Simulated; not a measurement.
# Al: a failed or faulty run and its cure

System: Al (P-3m1, 6 atoms in the cell, total charge −6).
Method of run A: DFT, LDA, plane waves, PAW, no spin polarisation.

The structure derives from an entry of the Crystallography Open Database. Some settings of this run were made unusual or wrong on purpose. Text and figures count atoms from 1; the logs count them from 0 in places.

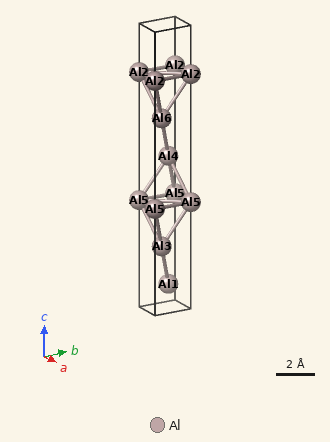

Figure 1. The input geometry (ball-and-stick view of the cell of the calculation, set on other vectors, seen slightly off an axis; atoms are numbered from 1 in the order of the input). Near neighbours in the crystal (not all of them lie inside the picture): Al has 9 Al at 2.86 Å; Al has 12 Al at 2.86 Å.

## Input, run A
```yaml
crystal:
  lattice:
    - [2.02398, -2.02398, 0.0]
    - [2.02398, 0.0, -2.02398]
    - [8.9619454038, 8.9619454038, 8.9619454038]
  atoms:
    - { symbol: Al, position: [0.6666666667, 0.6666666667, 0.0752654739] }
    - { symbol: Al, position: [0.0, 0.0, 0.8280707741] }
    - { symbol: Al, position: [0.3333333333, 0.3333333333, 0.225826534] }
    - { symbol: Al, position: [0.6666666667, 0.6666666667, 0.526948654] }
    - { symbol: Al, position: [0.0, 0.0, 0.376387594] }
    - { symbol: Al, position: [0.3333333333, 0.3333333333, 0.6775097141] }
basis:
  ecutwfc: 420
kpoints:
  mp_grid: { grid: [19, 19, 4] }
hamiltonian:
  xc: lda
scf:
  occupations: { method: gaussian, width: 0.15 }
  max_iter: 75
output:
  forces: true
  eigenvalues: true
  stress: true
total_charge: -6
```

Command:
```bash
dft run input.yaml --threads 2 --pin off --max-ram 5120MiB --backend cpu --events-out ev --progress --plain --runs-dir out
```

Hardware: 2 threads of Intel Xeon (Granite Rapids), 32 GiB of memory available, shared host.

## Output, shortened to warnings, some set-up lines, iterations and results (run A)
```
Basis set: ecut = 420 eV, 2139 PW (Γ)
Symmetry: 12 space group operations
k-points: 150 of 1444
Initial density: superposition of atomic densities (neutral atoms scaled as one to the charged cell's electrons: chi_scale 0, normalization atom), corrected by the library's trained network
[...]
SCF iter   1: F=—  HF=-3139.127566 eV  |F-HF|=—  |Δ(HF+E_count)|=         —  Δρ=2.28e-1  dr2=2.82e3  ethr=1.77e-3  ⟨swp⟩=13.1  Hψ=29609  notcnv=0
SCF iter   2: F=—  HF=-3059.389961 eV  |F-HF|=—  |Δ(HF+E_count)|=    7.97e1  Δρ=1.11e-1  dr2=7.29e2  ethr=1.77e-3  ⟨swp⟩=6.8  Hψ=10434  notcnv=0  defer=146
SCF iter   3: F=—  HF=-3032.946241 eV  |F-HF|=—  |Δ(HF+E_count)|=    2.64e1  Δρ=1.89e-2  dr2=1.71e0  ethr=1.77e-3  ⟨swp⟩=9.6  Hψ=48907  notcnv=0  defer=7
SCF iter   4: F=—  HF=-3032.641496 eV  |F-HF|=—  |Δ(HF+E_count)|=   3.05e-1  Δρ=8.06e-3  dr2=4.46e-1  ethr=1.77e-3  ⟨swp⟩=2.1  Hψ=5879  notcnv=0  defer=682
SCF iter   5: F=—  HF=-3032.595773 eV  |F-HF|=—  |Δ(HF+E_count)|=   4.57e-2  Δρ=1.99e-3  dr2=1.15e-2  ethr=1.77e-3  ⟨swp⟩=1.1  Hψ=2933  notcnv=0  defer=682
SCF iter   6: F=—  HF=-3032.593345 eV  |F-HF|=—  |Δ(HF+E_count)|=   2.43e-3  Δρ=2.74e-4  dr2=1.43e-4  ethr=4.79e-5  ⟨swp⟩=2.0  Hψ=3531  notcnv=0  defer=682
SCF iter   7: F=—  HF=-3032.593330 eV  |F-HF|=—  |Δ(HF+E_count)|=   1.54e-5  Δρ=4.23e-5  dr2=4.28e-6  ethr=5.96e-7  ⟨swp⟩=2.2  Hψ=4055  notcnv=0  defer=682
SCF iter   8: F=—  HF=-3032.593329 eV  |F-HF|=—  |Δ(HF+E_count)|=   7.32e-7  Δρ=6.45e-6  dr2=1.44e-7  ethr=1.78e-8  ⟨swp⟩=1.2  Hψ=3764  notcnv=0  defer=682
SCF iter   9: F=-3032.593329 eV  HF=-3032.593329 eV  |F-HF|=7.66e-10  |Δ(HF+E_count)|=   9.42e-9  Δρ=1.02e-6  dr2=1.77e-9  ethr=4.17e-10  ⟨swp⟩=10.3  Hψ=17570  notcnv=0
SCF 1 converged in 9 iterations: F = -3032.593329 eV  dr2 = 1.77e-9
SCF converged after 9 iterations
Free energy (F): -3032.593329 eV
Harris-Foulkes:  -3032.593329 eV  (|F-HF|=7.66e-10)
Internal energy: -3032.561641 eV  (E = F + TS)
E sigma→0 (E₀):  -3032.577485 eV
Entropy (-TS):   -0.031688 eV (-5.281 meV/atom)
Fermi energy:    8.085739 eV
--- Per-component energies (eV) ---
  E_band       = 71.849338
  E_kinetic    = 209.586367
  E_local      = -36.082798  (includes V_loc(G=0)·N_el)
  E_nonlocal   = 82.451086
  E_hartree    = 46.552991
  E_xc         = -291.870217
  E_vxc        = -247.121071  (∫ρ·V_xc dr)
  E_paw        = -2666.391593  (= ΣΔE_a)
  E_vpaw       = -30.089902  (= ΣTr[D̂ρ^β])
  E_aug_tail   = -0.000033  (compensation charges beyond the density's cutoff)
  E_ewald      = -377.141744
  E_core_change = 0.334299  (= ΣΔE_core)
  E_smearing   = -0.031688  (= −TS)
  E_closure    = -0.000000  (closes the sum)
  E_deformation_potential = -81.440431  (in the stress; not in F)
  Σ components = -3032.593329   (vs F -3032.593329, Δ=0.00e0)
--- Forces (eV/Å), atoms counted from 1 ---
  atom   1  Al     0.13537145     0.13537145     0.13537145
  atom   2  Al    -0.13537145    -0.13537145    -0.13537145
  atom   3  Al    -0.00024751    -0.00024751    -0.00024751
  atom   4  Al    -0.01136697    -0.01136697    -0.01136697
  atom   5  Al     0.01136697     0.01136697     0.01136697
  atom   6  Al     0.00024751     0.00024751     0.00024751
  max |Σ_I F_I| component: 2.89e-17 eV/Å
--- Stress (GPa, compression-positive) ---
      -34.747297       0.477948       0.477948
        0.477948     -34.747297       0.477948
        0.477948       0.477948     -34.747297
  P = ⅓ Tr σ = -34.7473 GPa (-347.473 kbar)
```

What should be changed in this input?

A setting was made wrong on purpose: a charge that the system can't hold (`total_charge`). So large a charge makes the cell unphysical, and its energy depends on the uniform background. The run converged all the same; its numbers are those of the faulty input and shouldn't be used.

A run of the same system that converges differs from this input as follows (lines with − go, lines with + come):
```diff
-  max_iter: 75
-total_charge: -6
```

## Output, shortened to warnings, some set-up lines, iterations and results (run B)
```
Basis set: ecut = 420 eV, 2139 PW (Γ)
Symmetry: 12 space group operations
k-points: 150 of 1444
Initial density: superposition of atomic densities (neutral atoms: chi_scale 0, normalization atom), corrected by the library's trained network
[...]
SCF iter   1: F=—  HF=-3076.583175 eV  |F-HF|=—  |Δ(HF+E_count)|=         —  Δρ=3.80e-3  dr2=2.19e-1  ethr=1.77e-3  ⟨swp⟩=6.4  Hψ=14899  notcnv=0  defer=2
SCF iter   2: F=—  HF=-3076.578585 eV  |F-HF|=—  |Δ(HF+E_count)|=   4.59e-3  Δρ=2.79e-3  dr2=1.87e-1  ethr=1.21e-3  ⟨swp⟩=1.0  Hψ=3450  notcnv=0  defer=2
SCF iter   3: F=—  HF=-3076.602258 eV  |F-HF|=—  |Δ(HF+E_count)|=   2.37e-2  Δρ=3.93e-3  dr2=8.58e-1  ethr=1.04e-3  ⟨swp⟩=2.1  Hψ=2932  notcnv=0  defer=3  recentre
SCF iter   4: F=—  HF=-3076.569489 eV  |F-HF|=—  |Δ(HF+E_count)|=   3.28e-2  Δρ=5.40e-4  dr2=8.34e-4  ethr=1.04e-3  ⟨swp⟩=1.2  Hψ=2889  notcnv=0  defer=2
SCF iter   5: F=—  HF=-3076.569595 eV  |F-HF|=—  |Δ(HF+E_count)|=   1.06e-4  Δρ=3.42e-4  dr2=1.48e-3  ethr=4.63e-6  ⟨swp⟩=1.9  Hψ=2819  notcnv=0  defer=2
SCF iter   6: F=—  HF=-3076.569431 eV  |F-HF|=—  |Δ(HF+E_count)|=   1.64e-4  Δρ=7.53e-5  dr2=1.67e-5  ethr=4.63e-6  ⟨swp⟩=1.9  Hψ=2677  notcnv=0  defer=2
SCF iter   7: F=—  HF=-3076.569430 eV  |F-HF|=—  |Δ(HF+E_count)|=   3.34e-7  Δρ=2.39e-5  dr2=1.79e-6  ethr=9.30e-8  ⟨swp⟩=2.0  Hψ=2919  notcnv=0  defer=2
SCF iter   8: F=—  HF=-3076.569430 eV  |F-HF|=—  |Δ(HF+E_count)|=   1.14e-7  Δρ=9.17e-6  dr2=1.39e-7  ethr=9.96e-9  ⟨swp⟩=2.1  Hψ=2983  notcnv=0  defer=2
SCF iter   9: F=-3076.569430 eV  HF=-3076.569430 eV  |F-HF|=6.57e-10  |Δ(HF+E_count)|=   2.11e-8  Δρ=2.18e-6  dr2=3.61e-9  ethr=5.56e-10  ⟨swp⟩=8.0  Hψ=9944  notcnv=0
SCF 1 converged in 9 iterations: F = -3076.569430 eV  dr2 = 3.61e-9
SCF converged after 9 iterations
Free energy (F): -3076.569430 eV
Harris-Foulkes:  -3076.569430 eV  (|F-HF|=6.57e-10)
Internal energy: -3076.535686 eV  (E = F + TS)
E sigma→0 (E₀):  -3076.552558 eV
Entropy (-TS):   -0.033745 eV (-5.624 meV/atom)
Fermi energy:    6.574100 eV
--- Per-component energies (eV) ---
  E_band       = 42.160354
  E_kinetic    = 132.926351
  E_local      = -51.142221  (includes V_loc(G=0)·N_el)
  E_nonlocal   = 65.906515
  E_hartree    = 45.447916
  E_xc         = -233.714245
  E_vxc        = -172.815915  (∫ρ·V_xc dr)
  E_paw        = -2659.152533  (= ΣΔE_a)
  E_vpaw       = -23.610657  (= ΣTr[D̂ρ^β])
  E_aug_tail   = -0.000024  (compensation charges beyond the density's cutoff)
  E_ewald      = -377.141744
  E_core_change = 0.334299  (= ΣΔE_core)
  E_smearing   = -0.033745  (= −TS)
  E_closure    = 0.000000  (closes the sum)
  Σ components = -3076.569430   (vs F -3076.569430, Δ=0.00e0)
--- Forces (eV/Å), atoms counted from 1 ---
  atom   1  Al    -0.09760711    -0.09760711    -0.09760711
  atom   2  Al     0.09760711     0.09760711     0.09760711
  atom   3  Al     0.02781217     0.02781217     0.02781217
  atom   4  Al     0.00278991     0.00278991     0.00278991
  atom   5  Al    -0.00278991    -0.00278991    -0.00278991
  atom   6  Al    -0.02781217    -0.02781217    -0.02781217
  max |Σ_I F_I| component: 2.43e-17 eV/Å
--- Stress (GPa, compression-positive) ---
       -4.530425       0.399411       0.399411
        0.399411      -4.530425       0.399411
        0.399411       0.399411      -4.530425
  P = ⅓ Tr σ = -4.5304 GPa (-45.304 kbar)
```

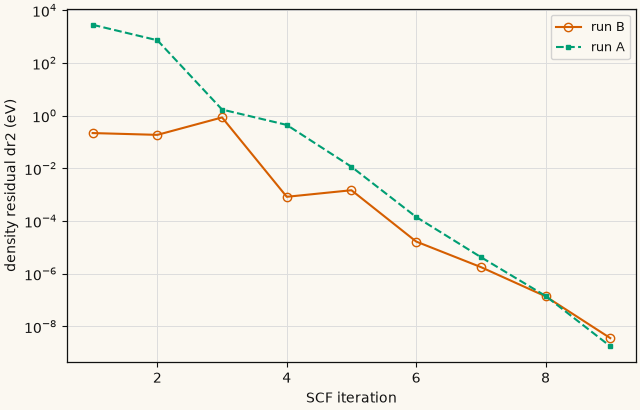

Figure 2. Convergence of the two runs: density residual dr2 against the SCF iteration. Run B takes 9 iterations in all, and run A takes 9.

## The two runs side by side

| quantity | run A | run B |
| --- | --- | --- |
| outcome | converged | converged |
| free energy per atom (eV) | −505.4322 | −512.7616 |
| energy per atom, smearing taken to zero (eV) | −505.4296 | −512.7588 |
| gap on the mesh (eV) | 0.00 | 0.00 |
| pressure (GPa) | −34.75 | −4.53 |
| largest force (eV/Å) | 0.234 | 0.169 |
| SCF iterations | 9 | 9 |
| irreducible k-points | 150 | 150 |
| plane waves at Γ | 2139 | 2139 |
| wall time (shared host) | 9.4 s | 5.2 s |

The total energies belong to different systems, so their difference says nothing on which is more stable or more accurate. The pressure goes from −34.75 to −4.53 GPa. The largest force goes from 0.234 to 0.169 eV/Å. A charged cell is computed with a uniform neutralising background, so its energy and pressure depend on the cell and aren't those of a real crystal. The number of SCF iterations is the same. On the same kind of shared host run B took about 0.55 times as long.
